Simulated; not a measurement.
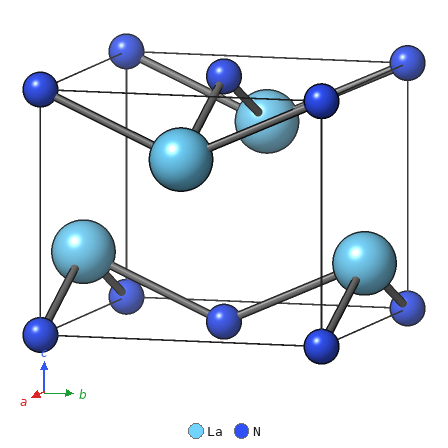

System: LaN, space group P4/nmm (No. 129). The picture shows the cell.

Starting cell:
```yaml
crystal:
  lattice:
    - [4.45848, 0.00000, 0.00000]
    - [0.00000, 4.45848, 0.00000]
    - [0.00000, 0.00000, 3.75611]
  atoms:
    - { symbol: La, position: [0.00000, 0.50000, 0.73851] }
    - { symbol: La, position: [0.50000, 0.00000, 0.26149] }
    - { symbol: N, position: [0.00000, 0.00000, 0.00000] }
    - { symbol: N, position: [0.50000, 0.50000, 0.00000] }
```

Calculation: Born effective charges by linear response at the zone centre, in units of the proton charge, Cartesian axes of the given cell; plane-wave DFT, no spin polarisation. Level: PBE.

k mesh 6×6×6; occupations fixed; potentials built-in PAW; wave cutoff 420 eV; density cutoff 1680 eV; program settings xc grid level 2, xc grid task field_response.

Describe the result: the mean Born effective charge of each atom. The cases: La 1; La 2; N 1; N 2.

All are equal in size, 4.02 e, and the charges add up to 0.00 e. La 1, La 2, N 1 and N 2 are equally anisotropic; for La 1: its diagonal components run from 2.57 to 4.74 e.

```csv
atom,mean Born effective charge (e),Born charge xx (e),Born charge zz (e)
La 1,4.016,4.737,2.574
La 2,4.016,4.737,2.574
N 1,-4.016,-4.737,-2.574
N 2,-4.016,-4.737,-2.574
```

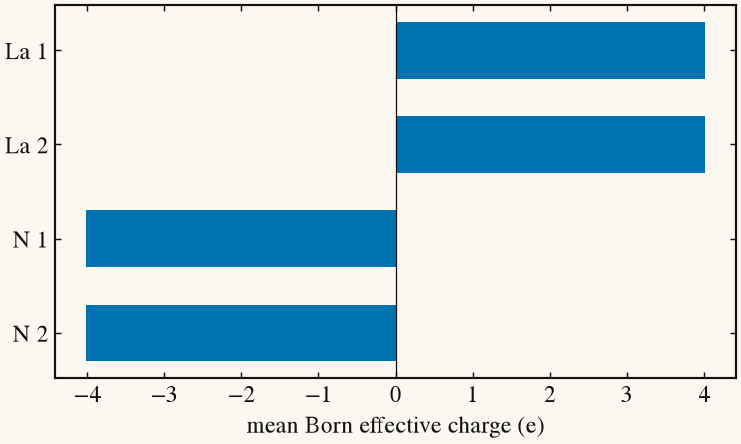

Caveats: spin-orbit coupling left out, heavy elements.

Time and hardware: a run of the calculation behind this (4 atoms in its input) took 81 s (wall time) on one thread of Intel Xeon at 2.3 GHz, with a peak memory of 0.88 GiB. Command: `dft run input.yaml --threads 1 --pin off --max-ram 3584MiB --backend cpu --events-out ev --progress --plain --runs-dir out`. The host was shared, so the time is rough. The program was a development build.
